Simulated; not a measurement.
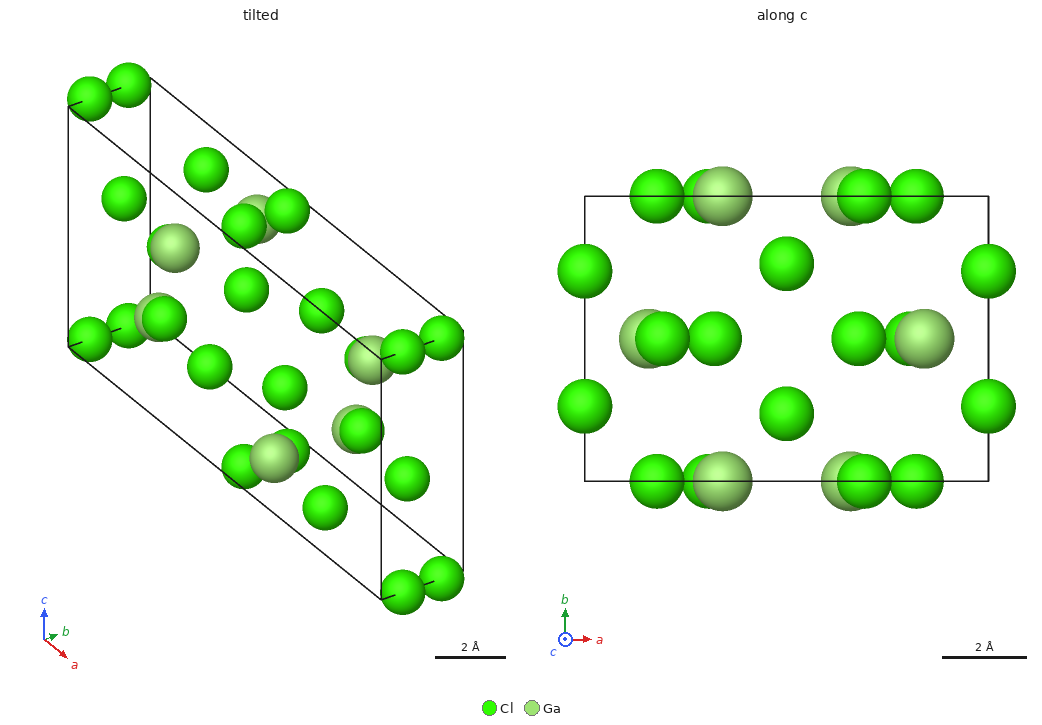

A spheres-only rendering, viewed slightly off an axis and along the c axis. The lines enclose the conventional unit cell; boundary atoms appear with their images. Cell: a = 11.88 Å, b = 6.82 Å, c = 7.01 Å, α = 90.00°, β = 125.69°, γ = 90.00°.

The structure is a structure as deposited in the Crystallography Open Database, scaled to 98.4 % of the listed volume; no relaxation was done. It went into a calculation with the program.

What can be read from this drawing?

Answer. The compound is GaCl₃. The lattice is base-centred monoclinic and the space group C2/m (No. 12). Atoms per cell: 16 (4 Ga, 12 Cl). Around each Ga lie four Cl in a distorted tetrahedral arrangement at about 2.1 to 2.3 Å. Cl takes three kinds of site: 4g with two Ga in a bent arrangement at about 2.3 Å; 4i with one Ga at about 2.1 Å; 4i with one Ga at about 2.1 Å.

The calculation used an electronic-structure code, DFT, PAW plane waves, PBE, with plane waves up to 420 eV, k-points about 0.23 Å⁻¹ apart, Fermi-Dirac smearing of 0.1 eV, no spin polarisation.

Is the electronic structure metallic or gapped?

Answer. An insulator at this level, with a gap of 4.37 eV on the k-mesh.

What does a Bader analysis give?

Answer. Ga +1.56 e; Cl -0.52 e.

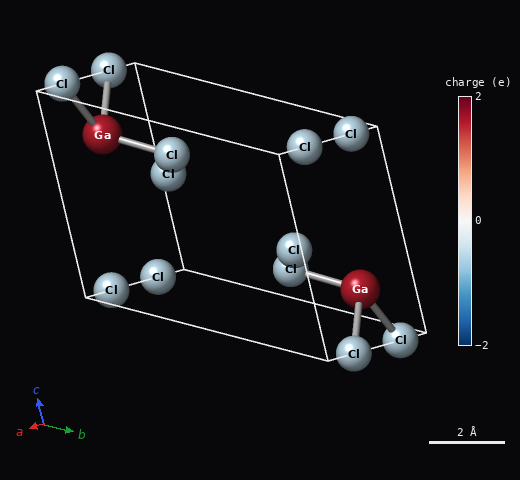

The atoms coloured by those charges. The run's cell of 8 atoms is drawn, so axes and origin can differ from the first picture.

Is the structure in equilibrium?

Answer. No. The largest force is 0.73 eV/Å, on Cl. The pressure is 3.4 GPa, so the cell would expand.

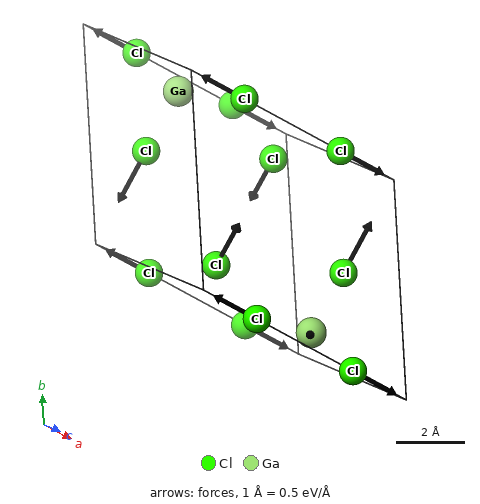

The forces as arrows. The run's cell of 8 atoms is drawn, so axes and origin can differ from the first picture.

Timing: the run behind this (8 atoms in its input) needed 81 s (wall time) on one thread (processor not recorded). The program was a development build.
